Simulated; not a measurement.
## What a change does: single-point calculation on NiO

System: NiO (Fm-3m, 4 atoms in the cell).
Method of run 1: DFT PBE, scalar-relativistic, plane waves, PAW, spin-polarised.

The structure derives from a Materials Project entry. Text and figures count atoms from 1; the logs count them from 0 in places.

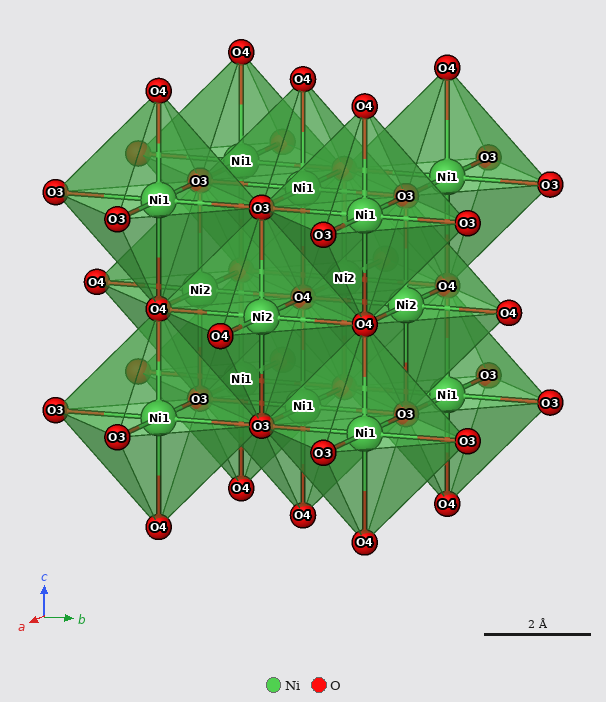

Figure 1. The structure as given in the input (polyhedral view of the cell 2 times as large as that of the calculation, set on its symmetry axes, seen slightly off an axis; polyhedra are completed across the faces of the cell; atoms are numbered from 1 in the order of the input).

## Input, run 1
```yaml
crystal:
  lattice:
    - [2.1081636217, 2.1081636217, 0.0]
    - [-2.1081636217, 2.1081636217, 0.0]
    - [0.0, 0.0, 4.2163272433]
  atoms:
    - { symbol: Ni, position: [0.0, 0.0, 0.0], spin: 1.6 }
    - { symbol: Ni, position: [0.5, 0.5, 0.5], spin: 1.6 }
    - { symbol: O, position: [0.5, 0.5, 0.0], spin: 0.32 }
    - { symbol: O, position: [0.0, 0.0, 0.5], spin: 0.32 }
basis:
  ecutwfc: 420
kpoints:
  mp_grid: { grid: [18, 18, 12] }
hamiltonian:
  xc: pbe
scf:
  occupations: { method: gaussian, width: 0.1 }
output:
  forces: true
  stress: true
  eigenvalues: true
  populations: true
magnetization:
  spin_polarized: true
```

Launched with:
```bash
dft run input.yaml --threads 1 --pin off --max-ram 2560MiB --backend cpu --events-out ev --progress --plain --runs-dir out
```

Hardware: 1 thread of Intel Xeon @ 2.70GHz, 189 GiB of memory available, shared host.

## Output, shortened to warnings, some set-up lines, iterations and results (run 1)
```
Basis set: ecut = 420 eV, 699 PW (Γ), exchange–correlation on 40×40×60 points (8 copies of the dense FFT grid, shifted against one another)
Symmetry: 32 space group operations
k-points: 385 of 3888
Initial density: superposition of atomic densities (chi_scale 0.1, normalization cell, long waves kept (reshape's long-wave potential 0.00 eV rms))
[...]
SCF iter   1: F=—  HF=-12809.736691 eV  |F-HF|=—  |Δ(HF+E_count)|=         —  Δρ=2.59e-1 (↑8.77e-2 ↓2.59e-1)  dr2=2.19e1  dr2_m=6.04e0  M=0.820 μB ∫|m|=0.820 μB  β_m=0.30  …
SCF iter   2: F=—  HF=-12809.003900 eV  |F-HF|=—  |Δ(HF+E_count)|=   7.33e-1  Δρ=1.28e-1 (↑6.60e-2 ↓1.28e-1)  dr2=3.77e0  dr2_m=2.53e0  M=0.961 μB ∫|m|=0.962 μB  β_m=0.43  …
SCF iter   3: F=—  HF=-12810.198261 eV  |F-HF|=—  |Δ(HF+E_count)|=    1.19e0  Δρ=5.11e-2 (↑2.02e-2 ↓5.11e-2)  dr2=7.14e-1  dr2_m=3.14e-1  M=1.075 μB ∫|m|=1.077 μB  β_m=0.50  …
SCF iter   4: F=—  HF=-12810.911499 eV  |F-HF|=—  |Δ(HF+E_count)|=   7.13e-1  Δρ=3.25e-2 (↑2.11e-2 ↓3.25e-2)  dr2=2.00e-1  dr2_m=1.74e-1  M=1.580 μB ∫|m|=1.581 μB  β_m=0.74  …
SCF iter   5: F=—  HF=-12811.344759 eV  |F-HF|=—  |Δ(HF+E_count)|=         —  Δρ=6.69e-2 (↑6.39e-2 ↓6.69e-2)  dr2=1.29e-1  dr2_m=1.43e0  M=2.808 μB ∫|m|=2.811 μB  β_m=1.00  …
SCF iter   6: F=—  HF=-12811.360647 eV  |F-HF|=—  |Δ(HF+E_count)|=   1.59e-2  Δρ=4.01e-2 (↑2.29e-2 ↓4.01e-2)  dr2=1.49e-1  dr2_m=3.27e-1  M=3.338 μB ∫|m|=3.347 μB  β_m=0.74  …
SCF iter   7: F=—  HF=-12811.380345 eV  |F-HF|=—  |Δ(HF+E_count)|=   1.97e-2  Δρ=1.95e-2 (↑1.95e-2 ↓1.54e-2)  dr2=1.98e-2  dr2_m=9.75e-2  M=3.495 μB ∫|m|=3.507 μB  β_m=0.87  …
SCF iter   8: F=—  HF=-12811.463808 eV  |F-HF|=—  |Δ(HF+E_count)|=   8.35e-2  Δρ=2.47e-2 (↑9.66e-3 ↓2.47e-2)  dr2=2.34e-1  dr2_m=2.39e-2  M=3.638 μB ∫|m|=3.655 μB  β_m=0.66  …
SCF iter   9: F=—  HF=-12811.359796 eV  |F-HF|=—  |Δ(HF+E_count)|=   1.04e-1  Δρ=2.37e-3 (↑2.37e-3 ↓1.08e-3)  dr2=9.77e-4  dr2_m=8.08e-4  M=3.649 μB ∫|m|=3.667 μB  β_m=0.83  …
SCF iter  10: F=—  HF=-12811.360195 eV  |F-HF|=—  |Δ(HF+E_count)|=   3.99e-4  Δρ=9.72e-4 (↑9.40e-4 ↓9.72e-4)  dr2=5.62e-5  dr2_m=3.02e-4  M=3.607 μB ∫|m|=3.624 μB  β_m=0.84  …
SCF iter  11: F=—  HF=-12811.360177 eV  |F-HF|=—  |Δ(HF+E_count)|=   1.76e-5  Δρ=1.94e-4 (↑1.94e-4 ↓1.14e-4)  dr2=8.57e-6  dr2_m=5.83e-6  M=3.608 μB ∫|m|=3.626 μB  β_m=0.91  …
SCF iter  12: F=—  HF=-12811.359815 eV  |F-HF|=—  |Δ(HF+E_count)|=   3.62e-4  Δρ=4.59e-5 (↑2.56e-5 ↓4.59e-5)  dr2=8.38e-7  dr2_m=2.01e-7  M=3.609 μB ∫|m|=3.627 μB  β_m=0.90  …
SCF iter  13: F=-12811.359815 eV  HF=-12811.359815 eV  |F-HF|=1.76e-8  |Δ(HF+E_count)|=   8.43e-8  Δρ=1.24e-5 (↑5.36e-6 ↓1.24e-5)  dr2=3.97e-8  dr2_m=1.19e-8  M=3.610 μB …
SCF 1 converged in 13 iterations: F = -12811.359815 eV  dr2 = 3.97e-8
SCF converged after 13 iterations
Magnetization: 3.6096 μB (25.8048 up, 22.1952 down)
Absolute magnetization: 3.6262 μB (∫|ρ↑−ρ↓|, with the PAW one-centre terms)
Spin contamination: 0.0122 ħ² per cell (⟨S²⟩ above its minimum at these occupations)
Per-site moments (μB) at R_I (Å): [(1.456180400545026, 0.869617493930625), (1.4561804005450258, 0.869617493930625), (0.29359211056939927, 0.869617493930625), (0.2935921105693994, 0.869617493930625)]
Free energy (F): -12811.359815 eV
Harris-Foulkes:  -12811.359815 eV  (|F-HF|=1.76e-8)
Internal energy: -12811.348638 eV  (E = F + TS)
E sigma→0 (E₀):  -12811.354226 eV
Entropy (-TS):   -0.011178 eV (-2.794 meV/atom)
Fermi energy:    13.852241 eV
--- Per-component energies (eV) ---
  E_band       = -678.514745
  E_kinetic    = 901.894058
  E_local      = -8093.143971  (includes V_loc(G=0)·N_el)
  E_nonlocal   = 1385.340751
  E_hartree    = 3330.975391
  E_xc         = -311.349474
  E_vxc        = -399.327930  (∫ρ·V_xc dr)
  E_paw        = -3584.214130  (= ΣΔE_a)
  E_vpaw       = -1135.225039  (= ΣTr[D̂ρ^β])
  E_aug_tail   = 0.005906  (compensation charges beyond the density's cutoff)
  E_ewald      = -6440.857169
  E_smearing   = -0.011178  (= −TS)
  E_closure    = 0.000000  (closes the sum)
  Σ components = -12811.359815   (vs F -12811.359815, Δ=0.00e0)
--- Forces (eV/Å), atoms counted from 1 ---
  atom   1  Ni     0.00000000    -0.00000000     0.00000000
  atom   2  Ni     0.00000000     0.00000000    -0.00000000
  atom   3  O      0.00000000    -0.00000000     0.00000000
  atom   4  O      0.00000000    -0.00000000     0.00000000
  max |Σ_I F_I| component: 1.29e-29 eV/Å
--- Stress (GPa, compression-positive) ---
        0.007457      -0.000000       0.000000
       -0.000000       0.007457       0.000000
        0.000000       0.000000      -0.013656
  P = ⅓ Tr σ = 0.0004 GPa (0.004 kbar)
--- Löwdin populations: 4 sites ---
  site symbol       q [e]    m [muB]
     0     Ni     16.9370     1.4352
     1     Ni     16.9370     1.4352
     2      O      6.9511     0.3698
     3      O      6.9511     0.3698
  spilling = 0.004662 (of n_electrons = 48.000000)
```

The input of run 2 differs as follows (lines with − go, lines with + come):
```diff
-    - [2.1081636217, 2.1081636217, 0.0]
-    - [-2.1081636217, 2.1081636217, 0.0]
-    - [0.0, 0.0, 4.2163272433]
+    - [2.0660003492, 2.0660003492, 0.0]
+    - [-2.0660003492, 2.0660003492, 0.0]
+    - [0.0, 0.0, 4.3386818868]
+  hubbard: { sites: [{ species: Ni, l: d, u_eff: 4.0 }], double_counting: fll }
-  populations: true
```

Predict how the results change.

The total energies belong to different models, so their difference says nothing on which is more stable or more accurate. A gap of 0.93 eV opens on the mesh, where run 1 has none. The net moment of the cell goes from 3.61 to 4.00 μB. The pressure goes from 0.00 to 8.68 GPa. The volume per atom goes from 9.37 to 9.26 Å³. The plane waves at Γ go from 699 to 691.

## Output, shortened to warnings, some set-up lines, iterations and results (run 2)
```
Basis set: ecut = 420 eV, 691 PW (Γ), exchange–correlation on 40×40×60 points (8 copies of the dense FFT grid, shifted against one another)
Symmetry: 32 space group operations
k-points: 385 of 3888
Initial density: superposition of atomic densities (chi_scale 0.1, normalization cell, long waves kept (reshape's long-wave potential 0.00 eV rms))
[...]
SCF iter   1: F=—  HF=-12814.749051 eV  |F-HF|=—  |Δ(HF+E_count)|=         —  Δρ=3.65e-1 (↑1.33e-1 ↓3.65e-1)  dr2=6.65e1  dr2_m=6.09e0  M=1.337 μB ∫|m|=1.342 μB  β_m=0.30  …
SCF iter   2: F=—  HF=-12807.257233 eV  |F-HF|=—  |Δ(HF+E_count)|=    7.49e0  Δρ=8.08e-2 (↑3.85e-2 ↓8.08e-2)  dr2=1.17e0  dr2_m=3.70e-1  M=2.956 μB ∫|m|=2.963 μB  β_m=0.30  …
SCF iter   3: F=—  HF=-12807.684291 eV  |F-HF|=—  |Δ(HF+E_count)|=   4.27e-1  Δρ=6.08e-2 (↑3.28e-2 ↓6.08e-2)  dr2=5.01e-1  dr2_m=4.05e-1  M=3.216 μB ∫|m|=3.222 μB  β_m=0.30  …
SCF iter   4: F=—  HF=-12808.531310 eV  |F-HF|=—  |Δ(HF+E_count)|=   8.47e-1  Δρ=5.46e-2 (↑5.46e-2 ↓2.67e-2)  dr2=4.72e-1  dr2_m=4.19e-1  M=3.441 μB ∫|m|=3.446 μB  β_m=1.00  …
SCF iter   5: F=—  HF=-12808.811775 eV  |F-HF|=—  |Δ(HF+E_count)|=   2.80e-1  Δρ=5.13e-2 (↑2.13e-2 ↓5.13e-2)  dr2=4.57e-1  dr2_m=3.88e-1  M=3.936 μB ∫|m|=3.951 μB  β_m=0.30  …
[... 15 lines ...]
SCF 1 converged in 20 iterations: F = -12809.933890 eV  dr2 = 7.35e-8
SCF iter   1: F=—  HF=-12809.933890 eV  |F-HF|=—  |Δ(HF+E_count)|=         —  Δρ=1.03e-5 (↑6.73e-6 ↓1.03e-5)  dr2=7.35e-8  dr2_m=1.25e-9  M=4.000 μB ∫|m|=4.016 μB  …
SCF iter   2: F=—  HF=-12809.933890 eV  |F-HF|=—  |Δ(HF+E_count)|=   1.83e-7  Δρ=3.56e-5 (↑2.12e-5 ↓3.56e-5)  dr2=8.42e-7  dr2_m=2.01e-8  M=4.000 μB ∫|m|=4.016 μB  β_m=0.30  …
SCF iter   3: F=-12809.933890 eV  HF=-12809.933890 eV  |F-HF|=8.56e-8  |Δ(HF+E_count)|=   1.82e-7  Δρ=1.10e-5 (↑6.64e-6 ↓1.10e-5)  dr2=8.50e-8  dr2_m=1.86e-9  M=4.000 μB …
SCF 2 converged in 3 iterations: F = -12809.933890 eV  dr2 = 8.50e-8
SCF converged after 20 iterations
an eigenvalue changed by more than its tolerance at an iteration that met the thresholds in force, so the SCF went on 2 times, its first undamped step at iteration 19: the last check found none over its tolerance
Magnetization: 4.0000 μB (26.0000 up, 22.0000 down)
Absolute magnetization: 4.0136 μB (∫|ρ↑−ρ↓|, with the PAW one-centre terms)
Spin contamination: 0.0032 ħ² per cell (⟨S²⟩ above its minimum at these occupations)
Per-site moments (μB) at R_I (Å): [(1.6724409193101815, 0.852225144045), (1.6724409193101806, 0.852225144045), (0.24926388393196464, 0.852225144045), (0.24926388393196552, 0.852225144045)]
Free energy (F): -12809.933890 eV
Harris-Foulkes:  -12809.933890 eV  (|F-HF|=7.82e-8)
Internal energy: -12809.933890 eV  (E = F + TS)
E sigma→0 (E₀):  -12809.933890 eV
Fermi energy:    14.232326 eV
--- Per-component energies (eV) ---
  E_band       = -708.815452
  E_kinetic    = 900.525287
  E_local      = -8043.266524  (includes V_loc(G=0)·N_el)
  E_nonlocal   = 1381.583830
  E_hartree    = 3304.770599
  E_xc         = -312.020142
  E_vxc        = -400.212370  (∫ρ·V_xc dr)
  E_hubbard    = 1.143542  (on-site DFT+U / exact-exchange correction)
  E_vhub       = -30.884022  (the Hubbard potential's part of the band-sum identity)
  E_paw        = -3579.948395  (= ΣΔE_a)
  E_vpaw       = -1126.086572  (= ΣTr[D̂ρ^β])
  E_aug_tail   = 0.006160  (compensation charges beyond the density's cutoff)
  E_ewald      = -6462.728246
  E_smearing   = -0.000000  (= −TS)
  E_closure    = 0.000000  (closes the sum)
  Σ components = -12809.933890   (vs F -12809.933890, Δ=0.00e0)
--- Forces (eV/Å), atoms counted from 1 ---
  atom   1  Ni    -0.00000000    -0.00000000     0.00000000
  atom   2  Ni     0.00000000    -0.00000000     0.00000000
  atom   3  O      0.00000000     0.00000000     0.00000000
  atom   4  O      0.00000000     0.00000000     0.00000000
  max |Σ_I F_I| component: 6.80e-30 eV/Å
--- Stress (GPa, compression-positive) ---
       12.721901      -0.000000       0.000000
        0.000000      12.721901       0.000000
        0.000000       0.000000       0.585154
  P = ⅓ Tr σ = 8.6763 GPa (86.763 kbar)
Occupation matrices written to [file]
```

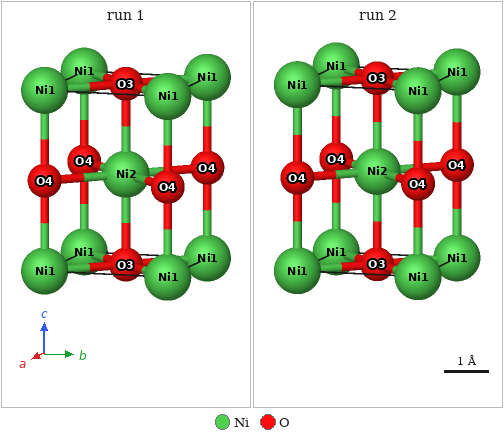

Figure 2. The two input geometries at one scale (ball-and-stick view of the cell of the calculation, seen slightly off an axis). The atoms keep their places relative to the cell (all moves are under 0.005 Å). The volume changes by −1.2 %, with a = b 2.981 → 2.922 Å (−2.0 %), c 4.216 → 4.339 Å (+2.9 %). Among the contacts that change: Ni1–O4 2.108 → 2.169 Å, Ni1–O3 2.108 → 2.066 Å.

## The two runs side by side

| quantity | run 1 | run 2 |
| --- | --- | --- |
| outcome | converged | converged |
| free energy per atom (eV) | −3202.8400 | −3202.4835 |
| energy per atom, smearing taken to zero (eV) | −3202.8386 | −3202.4835 |
| gap on the mesh (eV) | 0.00 | 0.93 |
| net moment of the cell (μB) | 3.61 | 4.00 |
| absolute moment of the cell (μB) | 3.63 | 4.01 |
| pressure (GPa) | 0.00 | 8.68 |
| volume per atom (Å³) | 9.37 | 9.26 |
| largest force (eV/Å) | 0.000 | 0.000 |
| SCF iterations | 13 | – |
| irreducible k-points | 385 | 385 |
| plane waves at Γ | 699 | 691 |
| wall time (shared host) | 2.2 min | 2.8 min |

For run 2: Warnings: the search outside the symmetry group is no proof of a minimum.
